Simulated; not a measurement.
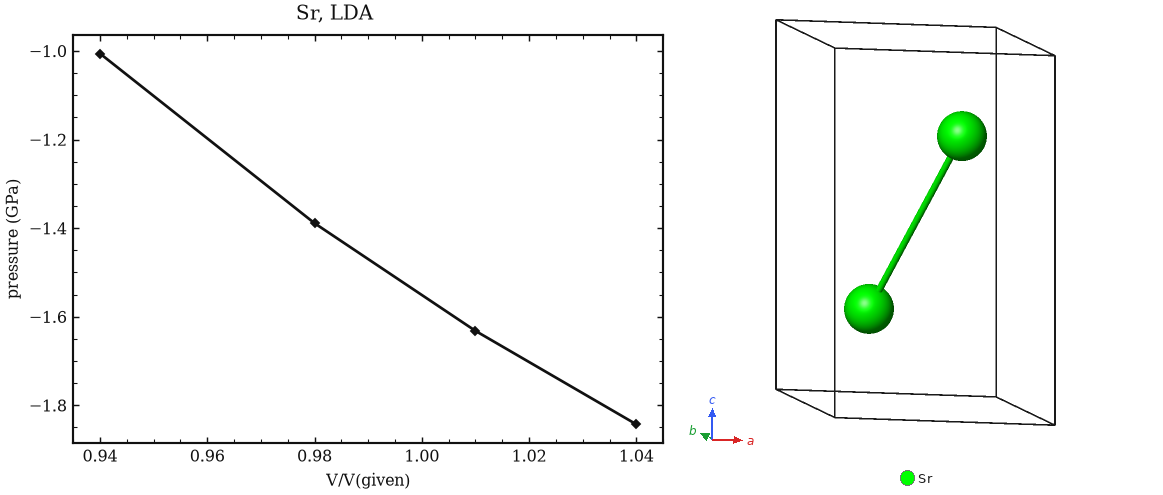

The figure shows the pressure against V/V(given) for Sr, space group P6_3/mmc (No. 194). The conventional cell is drawn beside the plot.

The given structure:
```
Sr
1.0
     4.31000    0.00000    0.00000
    -2.15500    3.73260    0.00000
     0.00000    0.00000    7.05000
Sr
2
Direct
  0.33333 0.66667 0.25000
  0.66667 0.33333 0.75000
```

Computed with an electronic-structure code: periodic Kohn-Sham DFT of a crystal at fixed atoms, scaled to the stated factor times the given cell; pressure positive in compression. Level: LDA.

```json
{"setting": "method", "value": "all-electron PAW"}
{"setting": "relativity", "value": "scalar"}
{"setting": "k mesh", "value": "10×10×5"}
{"setting": "occupations", "value": "Fermi–Dirac"}
{"setting": "smearing width", "value": "0.08 eV"}
{"setting": "nucleus", "value": "Gaussian"}
```

V(given) is 56.71 Å³/atom.

From this curve and the settings, what does the calculation give for the largest field gradient Vzz at the same points?

The largest field gradient Vzz falls from −0.247 1e21 V/m² at V/V(given) 0.94 to −0.294 1e21 V/m² at 1.04.

```tsv
V/V(given)	largest field gradient Vzz (1e21 V/m²)
0.94	-0.247
0.98	-0.268
1.01	-0.284
1.04	-0.294
```

Caveats: no gap: field gradients move with the k mesh; the volumes run don't bracket the minimum of the energy, so any equilibrium value is extrapolated; the atomic fractions, and in a volume scan the shape, are frozen while scaling, which makes layered, chain and framework solids too stiff.

Run times: 4 timed runs behind this (inputs of 2 atoms) took 4.5 to 6 s of wall time each, on one thread of Arm Neoverse V2. Launch command: `dft run input.yaml --threads 1 --pin off --max-ram 3072MiB --backend cpu --events-out ev --progress --plain --runs-dir out`. The hosts were shared, and the program was a development build.
